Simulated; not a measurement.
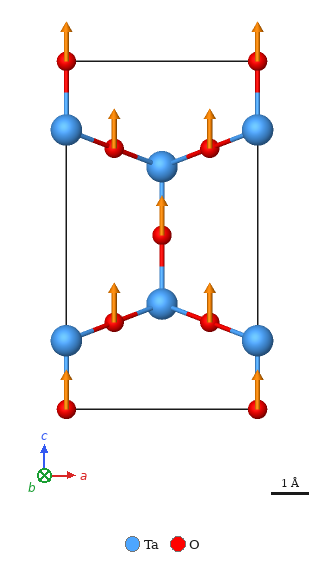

A scan of a crystal of Ta2O5 (I4/mmm): the whole O sublattice is shifted rigidly, towards the nearest copy of atom 1 (Ta) at 1.884 Å, all else fixed. The picture shows the reference cell. The orange arrows give the direction of positive displacement. The picture is a ball-and-stick view of the conventional cell (2 times the calculation's cell), seen along the b axis. Lengths and directions refer to the drawn axes.

The calculation used DFT r2SCAN, scalar-relativistic, plane waves, PAW. (plane-wave cutoff 500 eV; k-point mesh 8 × 8 × 8; occupations gaussian; smearing width 0.05 eV; no spin polarisation). Energies (free energies at the smearing named) are counted from the relaxed crystal.

```
Ta O
1.0
    -2.62356    2.62356    4.77571
     2.62356   -2.62356    4.77571
     2.62356    2.62356   -4.77571
Ta O
2 5
Cartesian
  0.0000 0.0000 1.8840
  0.0000 0.0000 7.6674
  -2.6236 2.6236 4.7757
  -1.3118 1.3118 2.3879
  1.3118 -1.3118 2.3879
  1.3118 1.3118 7.1636
  1.3118 1.3118 2.3879
```

Q: Predict the energy profile (the displacement: −0.1000, −0.0750, −0.0500, −0.0250, 0.0000, 0.0125, 0.0250, 0.0375, 0.0500, 0.0625, 0.0750, 0.0875, 0.1000 Å).

A:
```tsv
displacement (Å)	energy change (meV/cell)
−0.1000	269.2
−0.0750	149.3
−0.0500	65.7
−0.0250	16.3
0.0000	0.0
0.0125	4.1
0.0250	16.3
0.0375	36.8
0.0500	65.7
0.0625	103.1
0.0750	149.3
0.0875	204.6
0.1000	269.2
```

Points that are alike by symmetry were computed once.

The lowest computed point lies at the displacement 0.00 Å (0.0 meV/cell). At the ends of the scan the energy is 269.2 meV/cell (−0.10 Å) and 269.2 meV/cell (0.10 Å). The curvature at zero is about 52 eV/Å² per cell. The well is symmetric. At the highest point the shortest interatomic distance is 1.78 Å, against 1.88 Å in the reference. The distortion takes the space group from I4/mmm to I4mm.

Cost: 9 of the runs behind this (r2SCAN single point; inputs of 7 atoms) took 11 to 65 s of wall time each (median 11 s), on 2 threads of AMD EPYC (Zen 3) or Intel Xeon 6975P-C (Granite Rapids). Launch command: `dft run input.yaml --threads 2 --pin off --max-ram 5120MiB --backend cpu --events-out ev --progress --plain --runs-dir out`. The hosts were shared, so the times are rough. The program was a development build.
